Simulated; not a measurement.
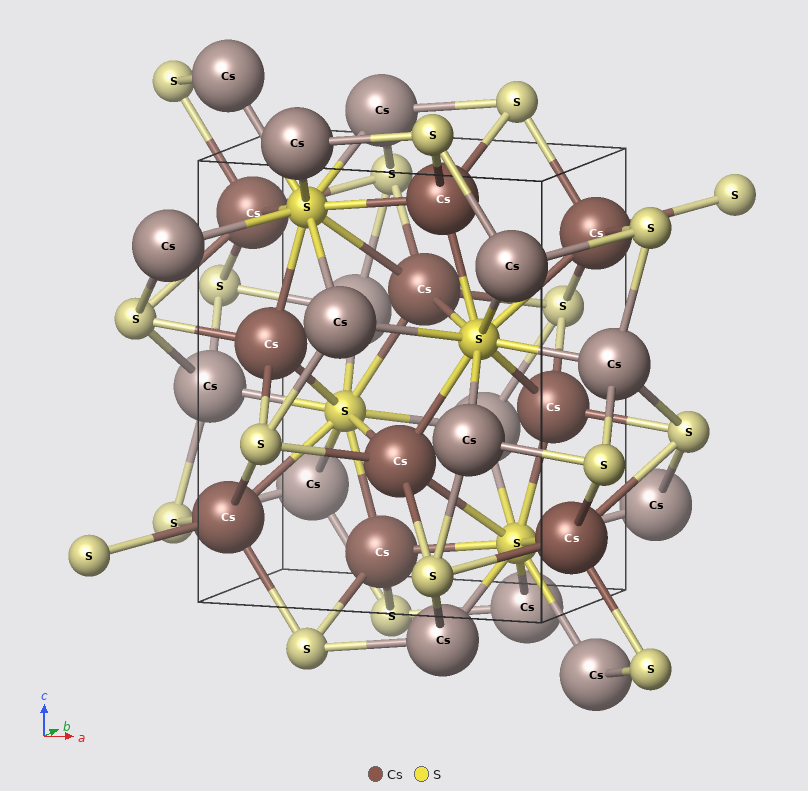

Shown here is a ball-and-stick view of the crystal, taken slightly off an axis. The conventional unit cell is drawn as a box. Periodic images bonded to atoms of the box are shown as well, in fainter colours. Cell: a = 8.66 Å, b = 5.44 Å, c = 10.50 Å, α = 90.00°, β = 90.00°, γ = 90.00°.

Provenance: a structure as deposited in the Crystallography Open Database, scaled to 103.2 % of the listed volume; not relaxed. An electronic-structure calculation with the program was run on it.

What can be read from this drawing?

The solid is Cs2S. The symmetry is that of Pnma (No. 62), on a primitive orthorhombic lattice. In the cell are 8 Cs, 4 S, which makes 4 formula units. The S atoms are each bonded to nine Cs at about 3.4 to 4.0 Å. Cs takes two kinds of site: 4c with five S at about 3.6 to 4.0 Å; 4c with four S in a distorted tetrahedral arrangement at about 3.4 Å. The bonds build a three-dimensional framework.

Theory: DFT, PAW plane waves, r2SCAN. Numerical settings: a 500 eV plane-wave basis, the zone sampled with 3×5×3 points, cold smearing of 0.13 eV, no spin polarisation.

Metal or not?

A semiconductor at this level, with a gap of 2.68 eV on the k-mesh.

Predict the Bader charges.

Cs +0.73 to +0.77 e; S -1.50 e.

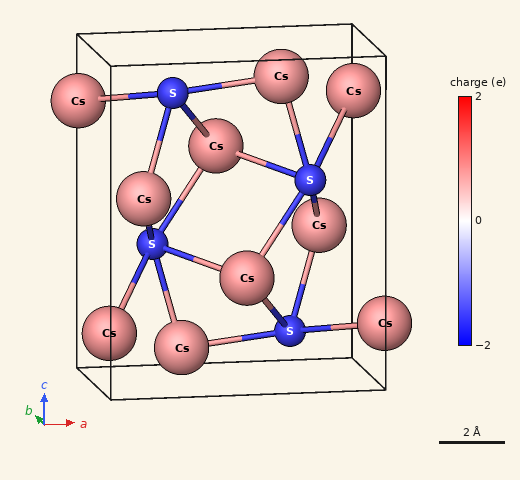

The atoms coloured by those charges. The run's cell of 12 atoms is drawn.

Is this the optimised geometry for these settings?

No. The largest force is 0.15 eV/Å, on S. The pressure is -0.2 GPa, so the cell would contract.

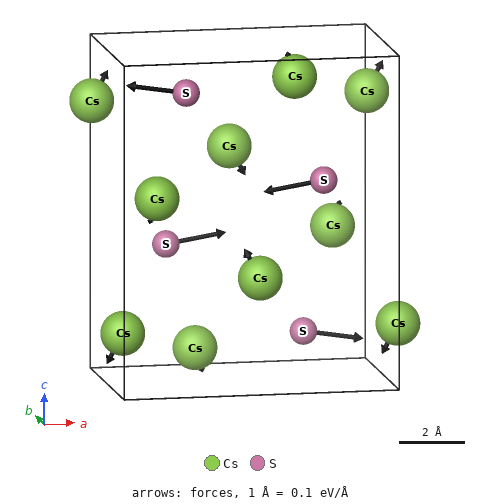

The forces as arrows. The run's cell of 12 atoms is drawn.

Time and hardware: the run behind this (12 atoms in its input) took 3.1 min of wall time on one thread (processor not recorded). The program was a development build.
